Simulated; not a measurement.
MgF₂ (space group P4_2/mnm, No. 136): the geometry relaxed with DFT PBEsol, scalar-relativistic, plane waves, PAW.

```cif
data_structure
_symmetry_space_group_name_H-M 'P4_2/mnm'
_symmetry_Int_Tables_number 136
_cell_length_a 4.6391
_cell_length_b 4.6391
_cell_length_c 3.0622
_cell_angle_alpha 90.000
_cell_angle_beta 90.000
_cell_angle_gamma 90.000
_cell_volume 65.90
loop_
_atom_site_label
_atom_site_type_symbol
_atom_site_symmetry_multiplicity
_atom_site_Wyckoff_symbol
_atom_site_fract_x
_atom_site_fract_y
_atom_site_fract_z
_atom_site_occupancy
Mg1 Mg 2 a 0.00000 0.00000 0.00000 1
F1 F 4 f 0.30339 0.30339 0.00000 1
```

Describe how the polyhedra about Mg are linked (bonds: F–Mg below 2.3 Å).

Mg: MgF6 octahedron, sharing corners with eight neighbours and edges with two neighbours.

They form a three-dimensional framework of corner- and edge-sharing octahedra.

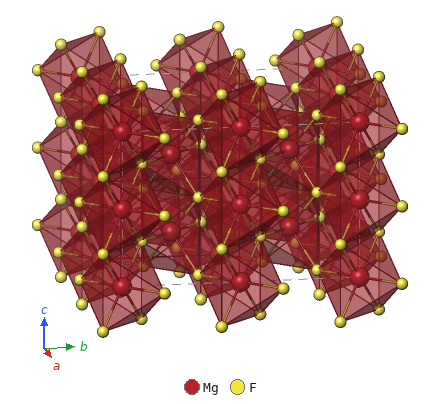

Polyhedra are drawn about Mg (bonds: F–Mg below 2.3 Å); other atoms are plain spheres.

The PBEsol cell relaxation behind this (6 atoms in its input) took 53 s of wall time on 4 threads of Intel Xeon at 2.5 GHz (Skylake/Cascade Lake), with a peak memory of 0.44 GiB. The host was shared, so the time is rough. The program was a development build.
